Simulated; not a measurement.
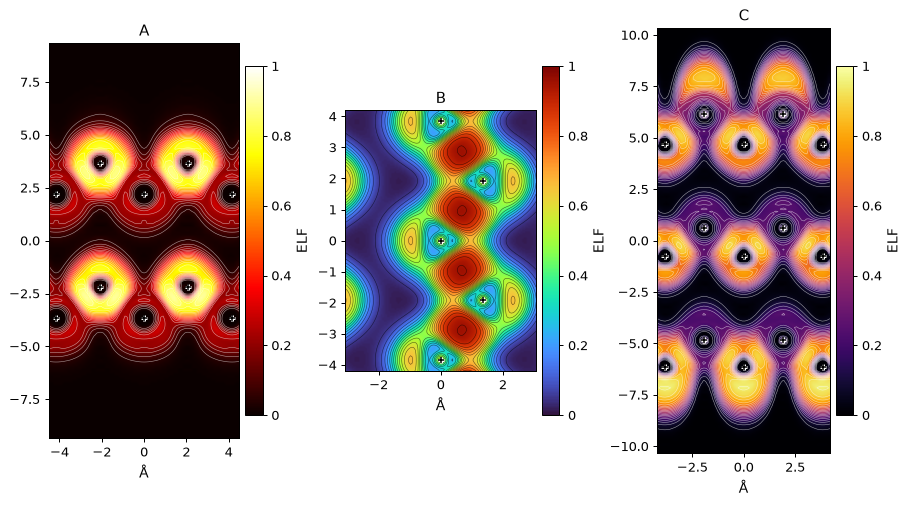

The electron localisation function of 3 systems, each on a plane through atoms (crosses mark nuclei in the plane).

All numbers below come from an electronic-structure code, DFT PBEsol, scalar-relativistic, plane waves, PAW.

System 1: GaP (slab), the (010) plane of the calculation cell, a cut from vacuum to vacuum. 

```cif
data_structure
_symmetry_space_group_name_H-M 'P 1'
_symmetry_Int_Tables_number 1
_cell_length_a 3.8456
_cell_length_b 3.8456
_cell_length_c 27.2365
_cell_angle_alpha 90.000
_cell_angle_beta 90.000
_cell_angle_gamma 90.000
_cell_volume 402.78
loop_
_atom_site_label
_atom_site_type_symbol
_atom_site_fract_x
_atom_site_fract_y
_atom_site_fract_z
_atom_site_occupancy
P1 P 0.00000 0.50000 0.27629 1
Ga1 Ga 0.50000 0.50000 0.32403 1
P2 P 0.50000 0.00000 0.37549 1
Ga2 Ga 0.00000 0.00000 0.42414 1
P3 P 0.00000 0.50000 0.47487 1
Ga3 Ga 0.50000 0.50000 0.52428 1
P4 P 0.50000 0.00000 0.57470 1
Ga4 Ga 0.00000 0.00000 0.62411 1
P5 P 0.00000 0.50000 0.67433 1
Ga5 Ga 0.50000 0.50000 0.72776 1
```

System 2: InP (slab), the (100) plane of the calculation cell, a cut from vacuum to vacuum. Not relaxed (largest force 0.5 eV/Å).

System 3: Si, the (101) plane of the conventional cell. Space group Fd-3m; a cell that goes back to a database of computed crystals (as listed there, or changed since), not necessarily the ambient phase.

```
Si
1.0
     5.43383    0.00000    0.00000
     0.00000    5.43383    0.00000
     0.00000    0.00000    5.43383
Si
8
Direct
  0.25000 0.25000 0.25000
  0.75000 0.75000 0.25000
  0.75000 0.25000 0.75000
  0.25000 0.75000 0.75000
  0.00000 0.00000 0.00000
  0.50000 0.50000 0.00000
  0.50000 0.00000 0.50000
  0.00000 0.50000 0.50000
```

Q: Match each panel to its system.

A: Panel A is system 2, InP: the plane holds In and P. In–P (2.55 Å): the ELF peaks at about 0.90 in the valence shell of P, 0.8 Å from its nucleus, and is about 0.50 at the midpoint. Panel B is system 3, Si: the plane holds Si. Si–Si (2.35 Å): the ELF peaks at about 0.95 between the atoms, as expected for a shared electron pair. Panel C is system 1, GaP: the plane holds P and Ga. Ga–P (2.32 Å): the ELF peaks at about 0.90 in the valence shell of P, 0.9 Å from its nucleus, and is about 0.75 at the midpoint.

Wall time of the runs: PBEsol cell relaxation (2 atoms), 0.66 s on 8 threads of Intel Xeon 6975P-C (Granite Rapids); PBEsol single point (8 atoms), 72 s on one thread of Intel Xeon Platinum 8488C (Sapphire Rapids); PBEsol relaxation (10 atoms), 2.9 min on one thread of Intel Xeon Platinum 8488C (Sapphire Rapids). Launch command of the longest: `dft run input.yaml --threads 1 --pin off --max-ram 2560MiB --backend cpu --events-out ev --progress --plain --runs-dir out`. Each time covers all that its run computed. The hosts were shared, and the program was a development build.
